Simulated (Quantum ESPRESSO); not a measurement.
## Electronic-structure run of TaAs

System: TaAs (4 atoms in the cell).
Method: Kohn-Sham DFT of a periodic cell, LDA, GBRV 1.5 LDA, no spin polarisation (Quantum ESPRESSO 7.5).

The structure derives from a Materials Project entry.

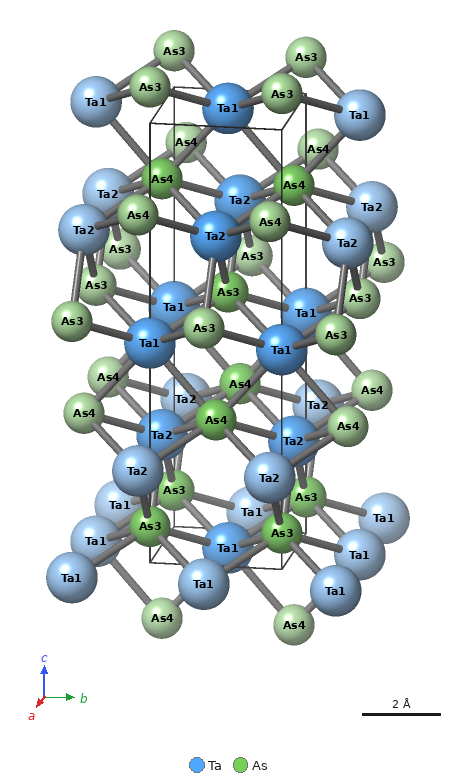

The input geometry (ball-and-stick view of the cell 2 times as large as that of the calculation, set on its symmetry axes, seen slightly off an axis; neighbours outside the cell are drawn fainter; atoms are numbered from 1 in the order of the input). An atom can appear more than once, as a periodic image.

### Input file
```
&CONTROL
  calculation = 'scf'
  prefix = 'pwscf'
  outdir = './tmp'
  pseudo_dir = './pseudo'
  tprnfor = .true.
  tstress = .true.
  disk_io = 'low'
/
&SYSTEM
  ibrav = 0
  celldm(1) = 8
  nat = 4
  ntyp = 2
  ecutwfc = 56
  ecutrho = 448
  nbnd = 26
  occupations = 'smearing'
  smearing = 'fd'
  degauss = 0.00367493
/
&ELECTRONS
  conv_thr = 8d-10
  electron_maxstep = 120
  mixing_beta = 0.5
/
ATOMIC_SPECIES
Ta   180.9479 ta_lda_v1.uspp.F.UPF
As    74.9216 as_lda_v1.uspp.F.UPF
CELL_PARAMETERS alat
 -0.4067194615349   0.4067194615349   1.3861003023181
  0.4067194615349  -0.4067194615349   1.3861003023181
  0.4067194615349   0.4067194615349  -1.3861003023181
ATOMIC_POSITIONS crystal
Ta     0.4999673000    0.4999673000    0.0000000000
Ta     0.2499673000    0.7499673000    0.5000000000
As     0.0826321200    0.0826321200    0.0000000000
As     0.8326321200    0.3326321200    0.5000000000
K_POINTS automatic
11 11 11 0 0 0
```

### File bands.in
```
&CONTROL
  calculation = 'bands'
  prefix = 'pwscf'
  outdir = './tmp'
  pseudo_dir = './pseudo'
  disk_io = 'low'
  verbosity = 'high'
/
&SYSTEM
  ibrav = 0
  celldm(1) = 8
  nat = 4
  ntyp = 2
  ecutwfc = 56
  ecutrho = 448
  nbnd = 26
  occupations = 'smearing'
  smearing = 'fd'
  degauss = 0.00367493
/
&ELECTRONS
  conv_thr = 1d-08
  electron_maxstep = 120
  mixing_beta = 0.5
  diago_full_acc = .true.
  startingwfc = 'random'
/
ATOMIC_SPECIES
Ta   180.9479 ta_lda_v1.uspp.F.UPF
As    74.9216 as_lda_v1.uspp.F.UPF
CELL_PARAMETERS alat
 -0.4067194615349   0.4067194615349   1.3861003023181
  0.4067194615349  -0.4067194615349   1.3861003023181
  0.4067194615349   0.4067194615349  -1.3861003023181
ATOMIC_POSITIONS crystal
Ta     0.4999673000    0.4999673000    0.0000000000
Ta     0.2499673000    0.7499673000    0.5000000000
As     0.0826321200    0.0826321200    0.0000000000
As     0.8326321200    0.3326321200    0.5000000000
K_POINTS crystal
60
 0.0000000000  0.0000000000  0.0000000000 1
-0.0555555556  0.0555555556  0.0000000000 1
-0.1111111111  0.1111111111  0.0000000000 1
-0.1666666667  0.1666666667  0.0000000000 1
-0.2222222222  0.2222222222  0.0000000000 1
-0.2777777778  0.2777777778  0.0000000000 1
-0.3333333333  0.3333333333  0.0000000000 1
-0.3888888889  0.3888888889  0.0000000000 1
-0.4444444444  0.4444444444  0.0000000000 1
-0.5000000000  0.5000000000  0.0000000000 1
-0.5000000000  0.5000000000 -0.0430497462 1
-0.4619208122  0.4619208122 -0.0811289340 1
-0.4238416244  0.4238416244 -0.1192081219 1
-0.3857624366  0.3857624366 -0.1572873097 1
-0.3476832487  0.3476832487 -0.1953664975 1
-0.3096040609  0.3096040609 -0.2334456853 1
-0.2715248731  0.2715248731 -0.2715248731 1
-0.2327356055  0.2327356055 -0.2327356055 1
-0.1939463379  0.1939463379 -0.1939463379 1
-0.1551570703  0.1551570703 -0.1551570703 1
-0.1163678028  0.1163678028 -0.1163678028 1
-0.0775785352  0.0775785352 -0.0775785352 1
-0.0387892676  0.0387892676 -0.0387892676 1
 0.0000000000  0.0000000000  0.0000000000 1
 0.1250000000  0.1250000000 -0.1250000000 1
 0.2500000000  0.2500000000 -0.2500000000 1
 0.3750000000  0.3750000000 -0.3750000000 1
 0.5000000000  0.5000000000 -0.5000000000 1
 0.4619208122  0.5380791878 -0.5380791878 1
 0.4238416244  0.5761583756 -0.5761583756 1
 0.3857624366  0.6142375634 -0.6142375634 1
 0.3476832487  0.6523167513 -0.6523167513 1
 0.3096040609  0.6903959391 -0.6903959391 1
 0.2715248731  0.7284751269 -0.7284751269 1
 0.1357624366  0.6142375634 -0.6142375634 1
 0.0000000000  0.5000000000 -0.5000000000 1
-0.0312500000  0.5312500000 -0.4687500000 1
-0.0625000000  0.5625000000 -0.4375000000 1
-0.0937500000  0.5937500000 -0.4062500000 1
-0.1250000000  0.6250000000 -0.3750000000 1
-0.1562500000  0.6562500000 -0.3437500000 1
-0.1875000000  0.6875000000 -0.3125000000 1
-0.2187500000  0.7187500000 -0.2812500000 1
-0.2500000000  0.7500000000 -0.2500000000 1
-0.1034751269  0.8534751269 -0.3750000000 1
 0.0430497462  0.9569502538 -0.5000000000 1
 0.0845906784  0.9154093216 -0.5000000000 1
 0.1261316105  0.8738683895 -0.5000000000 1
 0.1676725427  0.8323274573 -0.5000000000 1
 0.2092134749  0.7907865251 -0.5000000000 1
 0.2507544070  0.7492455930 -0.5000000000 1
 0.2922953392  0.7077046608 -0.5000000000 1
 0.3338362714  0.6661637286 -0.5000000000 1
 0.3753772035  0.6246227965 -0.5000000000 1
 0.4169181357  0.5830818643 -0.5000000000 1
 0.4584590678  0.5415409322 -0.5000000000 1
 0.5000000000  0.5000000000 -0.5000000000 1
-0.5000000000  0.5000000000  0.0000000000 1
-0.3750000000  0.6250000000 -0.1250000000 1
-0.2500000000  0.7500000000 -0.2500000000 1
```

Run as:
```bash
OMP_NUM_THREADS=1 mpirun -n 2 pw.x -nk 2 -in pw.in > pw.out
OMP_NUM_THREADS=1 mpirun -n 2 pw.x -nk 2 -in bands.in > bands.out
```

### Output
```
This program is part of the open-source Quantum ESPRESSO suite
     for quantum simulation of materials; please cite
         "P. Giannozzi et al., J. Phys.:Condens. Matter 21 395502 (2009);
         "P. Giannozzi et al., J. Phys.:Condens. Matter 29 465901 (2017);
         "P. Giannozzi et al., J. Chem. Phys. 152 154105 (2020);
          URL
     in publications or presentations arising from this work. More details at

     Message from routine setup:
     using ibrav=0 with symmetry is DISCOURAGED, use correct ibrav instead

     K-points division:     npool     =       2
     Subspace diagonalization in iterative solution of the eigenvalue problem:
     a serial algorithm will be used

     G-vector sticks info
     --------------------
     sticks:   dense  smooth     PW     G-vecs:    dense   smooth      PW
     Sum        3629    1813    581                75079    26593    4797

     Using Slab Decomposition

     bravais-lattice index     =            0
     lattice parameter (alat)  =       8.0000  a.u.
     unit-cell volume          =     469.5853 (a.u.)^3
     number of atoms/cell      =            4
     number of atomic types    =            2
     number of electrons       =        36.00
     number of Kohn-Sham states=           26
     kinetic-energy cutoff     =      56.0000  Ry
     charge density cutoff     =     448.0000  Ry
     scf convergence threshold =      8.0E-10
     mixing beta               =       0.5000
     number of iterations used =            8  plain     mixing
     Exchange-correlation= SLA  PZ   NOGX NOGC
                           (   1   1   0   0   0   0   0)

     celldm(1)=   8.000000  celldm(2)=   0.000000  celldm(3)=   0.000000
     celldm(4)=   0.000000  celldm(5)=   0.000000  celldm(6)=   0.000000

     crystal axes: (cart. coord. in units of alat)
               a(1) = (  -0.406719   0.406719   1.386100 )
               a(2) = (   0.406719  -0.406719   1.386100 )
               a(3) = (   0.406719   0.406719  -1.386100 )

     reciprocal axes: (cart. coord. in units 2 pi/alat)
               b(1) = (  0.000000  1.229349  0.360724 )
               b(2) = (  1.229349  0.000000  0.360724 )
               b(3) = (  1.229349  1.229349  0.000000 )

     PseudoPot. # 1 for Ta read from file:
     ta_lda_v1.uspp.F.UPF
     Pseudo is Ultrasoft + core correction, Zval = 13.0
     Generated by new atomic code, or converted to UPF format
     Using radial grid of  921 points,  7 beta functions with:
                l(1) =   0
                l(2) =   0
                l(3) =   1
                l(4) =   1
                l(5) =   2
                l(6) =   2
                l(7) =   3
     Q(r) pseudized with  6 coefficients,  rinner =    1.300   1.300   1.300
                                                       1.300   1.300   1.300
                                                       1.300

     PseudoPot. # 2 for As read from file:
     as_lda_v1.uspp.F.UPF
     Pseudo is Ultrasoft + core correction, Zval =  5.0
     Generated by new atomic code, or converted to UPF format
     Using radial grid of  875 points,  6 beta functions with:
                l(1) =   0
                l(2) =   0
                l(3) =   1
                l(4) =   1
                l(5) =   2
                l(6) =   2
     Q(r) pseudized with  8 coefficients,  rinner =    1.300   1.300   1.300
                                                       1.300   1.300

     atomic species   valence    mass     pseudopotential
     Ta               13.00   180.94790     Ta( 1.00)
     As                5.00    74.92160     As( 1.00)

      8 Sym. Ops. (no inversion) found ( 4 have fractional translation)

   Cartesian axes

     site n.     atom                  positions (alat units)
         1        Ta     tau(   1) = (  -0.0000000   0.0000000   1.3860097  )
         2        Ta     tau(   2) = (   0.4067195  -0.0000000   0.6929595  )
         3        As     tau(   3) = (  -0.0000000   0.0000000   0.2290728  )
         4        As     tau(   4) = (   0.0000000   0.4067195   0.9221230  )

     number of k points=   126  Fermi-Dirac smearing, width (Ry)=  0.0037

     Number of k-points >= 100: set verbosity='high' to print them.

     Dense  grid:    75079 G-vectors     FFT dimensions: (  96,  96,  90)

     Smooth grid:    26593 G-vectors     FFT dimensions: (  60,  60,  60)

     Initial potential from superposition of free atoms

     starting charge      35.9978, renormalised to      36.0000

     negative rho (up, down):  1.854E-01 0.000E+00
     Starting wfcs are   34 randomized atomic wfcs

     Self-consistent Calculation

     iteration #  1     ecut=    56.00 Ry     beta= 0.50
     Davidson diagonalization with overlap
     ethr =  1.00E-02,  avg # of iterations =  2.0

     Threshold (ethr) on eigenvalues was too large:
     Diagonalizing with lowered threshold

     Davidson diagonalization with overlap
     ethr =  2.18E-04,  avg # of iterations =  3.1

     negative rho (up, down):  1.902E-01 0.000E+00

     total energy              =    -363.61324063 Ry
     estimated scf accuracy    <       0.08325113 Ry

     iteration #  2     ecut=    56.00 Ry     beta= 0.50
     Davidson diagonalization with overlap
     ethr =  2.31E-04,  avg # of iterations =  2.0

     negative rho (up, down):  1.926E-01 0.000E+00

     total energy              =    -363.62999253 Ry
     estimated scf accuracy    <       0.01521830 Ry

     iteration #  3     ecut=    56.00 Ry     beta= 0.50
     Davidson diagonalization with overlap
     ethr =  4.23E-05,  avg # of iterations =  2.3

     negative rho (up, down):  1.953E-01 0.000E+00

     total energy              =    -363.63226533 Ry
     estimated scf accuracy    <       0.00174309 Ry

     iteration #  4     ecut=    56.00 Ry     beta= 0.50
     Davidson diagonalization with overlap
     ethr =  4.84E-06,  avg # of iterations =  4.4

     negative rho (up, down):  1.958E-01 0.000E+00

     total energy              =    -363.63231509 Ry
     estimated scf accuracy    <       0.00008889 Ry

     iteration #  5     ecut=    56.00 Ry     beta= 0.50
     Davidson diagonalization with overlap
     ethr =  2.47E-07,  avg # of iterations =  3.4

     negative rho (up, down):  1.958E-01 0.000E+00

     total energy              =    -363.63234371 Ry
     estimated scf accuracy    <       0.00000355 Ry

     iteration #  6     ecut=    56.00 Ry     beta= 0.50
     Davidson diagonalization with overlap
     ethr =  9.85E-09,  avg # of iterations =  6.0

     negative rho (up, down):  1.958E-01 0.000E+00

     total energy              =    -363.63234838 Ry
     estimated scf accuracy    <       0.00000018 Ry

     iteration #  7     ecut=    56.00 Ry     beta= 0.50
     Davidson diagonalization with overlap
     ethr =  4.86E-10,  avg # of iterations =  4.4

     negative rho (up, down):  1.958E-01 0.000E+00

     total energy              =    -363.63234846 Ry
     estimated scf accuracy    <       0.00000008 Ry

     iteration #  8     ecut=    56.00 Ry     beta= 0.50
     Davidson diagonalization with overlap
     ethr =  2.11E-10,  avg # of iterations =  2.0

     negative rho (up, down):  1.958E-01 0.000E+00

     total energy              =    -363.63234848 Ry
     estimated scf accuracy    <          4.1E-09 Ry

     iteration #  9     ecut=    56.00 Ry     beta= 0.50
     Davidson diagonalization with overlap
     ethr =  1.14E-11,  avg # of iterations =  3.6

     negative rho (up, down):  1.958E-01 0.000E+00

     End of self-consistent calculation

     Number of k-points >= 100: set verbosity='high' to print the bands.

     the Fermi energy is    14.7407 ev

!    total energy              =    -363.63234848 Ry
     estimated scf accuracy    <          7.0E-11 Ry
     smearing contrib. (-TS)   =      -0.00034906 Ry
     internal energy E=F+TS    =    -363.63199942 Ry

     The total energy is F=E-TS. E is the sum of the following terms:
     one-electron contribution =     -47.12585805 Ry
     hartree contribution      =      39.99641716 Ry
     xc contribution           =    -146.62514652 Ry
     ewald contribution        =    -209.87741202 Ry

     convergence has been achieved in   9 iterations

     negative rho (up, down):  1.958E-01 0.000E+00

     Forces acting on atoms (cartesian axes, Ry/au):

     atom    1 type  1   force =    -0.00000000    0.00000000    0.00066093
     atom    2 type  1   force =     0.00000000    0.00000000    0.00066093
     atom    3 type  2   force =    -0.00000000   -0.00000000   -0.00066093
     atom    4 type  2   force =     0.00000000   -0.00000000   -0.00066093

     Total force =     0.001322     Total SCF correction =     0.000002

     Computing stress (Cartesian axis) and pressure

     negative rho (up, down):  1.958E-01 0.000E+00
          total   stress  (Ry/bohr**3)                   (kbar)     P=      -67.50
  -0.00045461  -0.00000000  -0.00000000          -66.88       -0.00       -0.00
   0.00000000  -0.00045461   0.00000000            0.00      -66.88        0.00
  -0.00000000  -0.00000000  -0.00046727           -0.00       -0.00      -68.74

=------------------------------------------------------------------------------=
   JOB DONE.
=------------------------------------------------------------------------------=
```

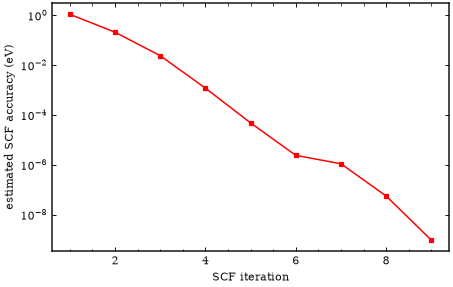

Convergence of the self-consistent field: estimated SCF accuracy against the iteration. The field takes 9 iterations in all.

### Key numbers

```csv
quantity,value
outcome,converged
space group (tolerance 0.01 Å),I4₁md (109)
electrons treated,36
free energy,−4947.4701 eV
Fermi energy,14.741 eV
gap on the k-point mesh,none (metallic)
pressure,−6.75 GPa
largest force (length of the vector),0.017 eV/Å
hardware,"2 threads of Arm Neoverse V1, 24 GiB of memory available, shared host"
wall time,8.1 min (CPU time 16 min)
peak memory,0.82 GiB
```

### Remarks

Notes on the run: negative rho. Spin–orbit coupling is left out, which matters for Ta. The cell is under a tension of 6.7 GPa at this level, so it is not at its volume of zero pressure.
